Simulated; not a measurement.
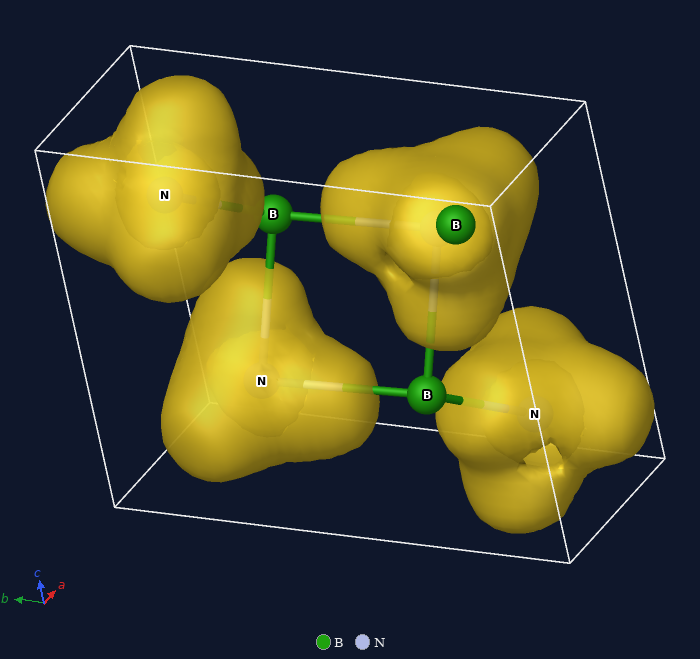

Figure. BN. Isosurface of the electron localisation function at 0.7 (yellow), seen at an oblique angle. Only the valence region is drawn (cores and ρ < 0.01 e/Å³ removed). Sticks mark near contacts.

Space group P2₁/c; a point of a scan over the structure, not its minimum; a structure from a database of computed crystals, not necessarily the ambient phase; changed on purpose from its base cell (engineering shear strain xz -0.1050, normal strain along z +0.0825); not relaxed (largest force 0.3 eV/Å); computed pressure about −22 GPa in this cell; PAW files of the earlier set (soft_1).

These are results of DFT PBE, scalar-relativistic, plane waves, PAW, not measurements.

In a PAW calculation such maps are meaningful between the atoms, not at the nuclei.

### Identify the bonds, lone pairs and shells in this picture.

The surface consists of four regions on N in which the atom's valence shell and bonds are merged, counted in one cell of 8 atoms. Regions shared between cells count once. Profiles from the grid: B–N (1.58 Å): the ELF peaks at about 0.95 between the atoms; a shared but strongly polarised pair. B–N (1.68 Å): the ELF peaks at about 0.90 between the atoms: a polar covalent bond.

### Does the calculation make it a metal, or give it a gap?

It is gapped, with a Kohn–Sham gap of 4.5 eV on the k-point mesh, an upper bound to the gap of this method.

The PBE single point behind this (8 atoms in its input) needed 18 s on 2 threads of Arm Neoverse N1, with a peak memory of 0.44 GiB. The command was `dft run input.yaml --threads 2 --pin off --max-ram 4096MiB --backend cpu --events-out ev --progress --plain --runs-dir out`. The host was shared with other jobs. The program was a development build.
